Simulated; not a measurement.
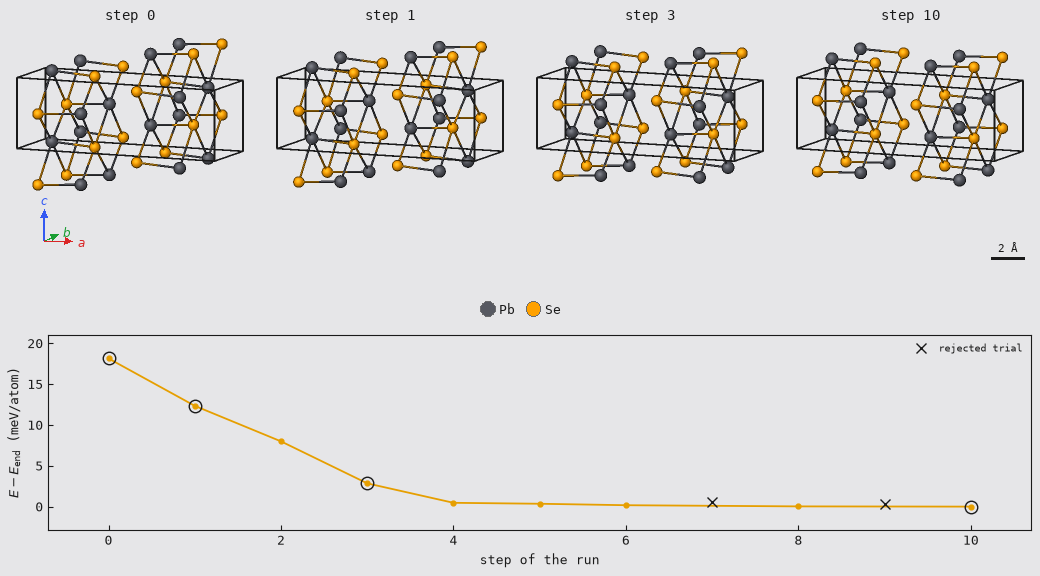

Frames of a relaxation of solid PbSe (set up in Pnma), marked on the history of the run. The picture is a ball-and-stick view of the cell of the calculation, seen slightly off an axis.

Computed with DFT, r2SCAN, plane-wave PAW, default files, scalar-relativistic.

Input
```yaml
crystal:
  lattice:
    - [13.219818, 0.0, 0.0]
    - [0.0, 4.456451, 0.0]
    - [0.0, 0.0, 4.415184]
  atoms:
    - { symbol: Pb, position: [0.859581, 0.75, 0.910286] }
    - { symbol: Pb, position: [0.359581, 0.75, 0.589714] }
    - { symbol: Pb, position: [0.140419, 0.25, 0.089714] }
    - { symbol: Pb, position: [0.640419, 0.25, 0.410286] }
    - { symbol: Se, position: [0.642306, 0.75, 0.951754] }
    - { symbol: Se, position: [0.142306, 0.75, 0.548246] }
    - { symbol: Se, position: [0.357694, 0.25, 0.048246] }
    - { symbol: Se, position: [0.857694, 0.25, 0.451754] }
kpoints:
  mp_grid: { grid: [3, 8, 8] }
scf:
  occupations: { method: fermi_dirac, width: 0.01 }
hamiltonian:
  xc: r2scan
  pseudopotentials: { kind: paw }
output:
  forces: true
  stress: true
  populations: true
  efg: { contact_densities: true }
relax:
  f_tol: 0.02
  max_steps: 60
```

Run as
```bash
dft run input.yaml --threads 1 --pin off --max-ram 3072MiB --backend cpu --events-out ev --progress --plain --runs-dir out
```

> Describe the path.

The largest moves, 0.83 Å, are those of Se5, Se6, Se7 and Se8. Se8 goes along −c. By element the largest moves are Se 0.83 Å, Pb 0.74 Å. The lattice vectors keep their values. Near-neighbour distances that change, for instance: Pb1–Se8 3.268 → 3.204 Å, Pb1–Se8 (another image) 3.011 → 3.070 Å, Pb1–Se5 2.878 → 2.898 Å. Among the angles between lasting bonds that change: Pb2–Se7–Pb2 95.5° → 93.1°, Se7–Pb2–Se7 95.5° → 93.1°, Se7–Pb2–Se7 175.2° → 177.5°. The space group stays Pnma (No. 62). The energy falls by 18.1 meV per atom in 8 accepted moves (10 points after the start). The largest force component goes from 0.19 to 0.00094 eV/Å. The line search rejected the trial steps at points 7, 9 of the run, counted from 0. The forces were under the threshold at step 6 (counted from 0), but the run went on from there. The run took 26 min on 1 thread of Arm Neoverse V1, on a shared host, peak memory 1.9 GiB. From step 0 to 1: Pb and Se atoms move most (0.19 Å), energy −5.8 meV per atom. From step 1 to 3: Pb and Se atoms move most (0.39 Å), energy −9.5 meV per atom. From step 3 to 10: Se atoms move most (0.26 Å), energy −2.8 meV per atom.

```json
{"step": "0", "E − E(0), meV/atom": "0.00", "largest force component, eV/Å": "0.1932", "note": ""}
{"step": "1", "E − E(0), meV/atom": "-5.80", "largest force component, eV/Å": "0.1114", "note": ""}
{"step": "2", "E − E(0), meV/atom": "-10.16", "largest force component, eV/Å": "0.1268", "note": ""}
{"step": "3", "E − E(0), meV/atom": "-15.30", "largest force component, eV/Å": "0.0462", "note": ""}
{"step": "4", "E − E(0), meV/atom": "-17.68", "largest force component, eV/Å": "0.0298", "note": ""}
{"step": "5", "E − E(0), meV/atom": "-17.80", "largest force component, eV/Å": "0.0252", "note": ""}
{"step": "6", "E − E(0), meV/atom": "-17.98", "largest force component, eV/Å": "0.0151", "note": ""}
{"step": "7", "E − E(0), meV/atom": "-17.55", "largest force component, eV/Å": "0.0671", "note": "rejected"}
{"step": "8", "E − E(0), meV/atom": "-18.12", "largest force component, eV/Å": "0.0085", "note": ""}
{"step": "9", "E − E(0), meV/atom": "-17.79", "largest force component, eV/Å": "0.0459", "note": "rejected"}
{"step": "10", "E − E(0), meV/atom": "-18.15", "largest force component, eV/Å": "0.0009", "note": ""}
```
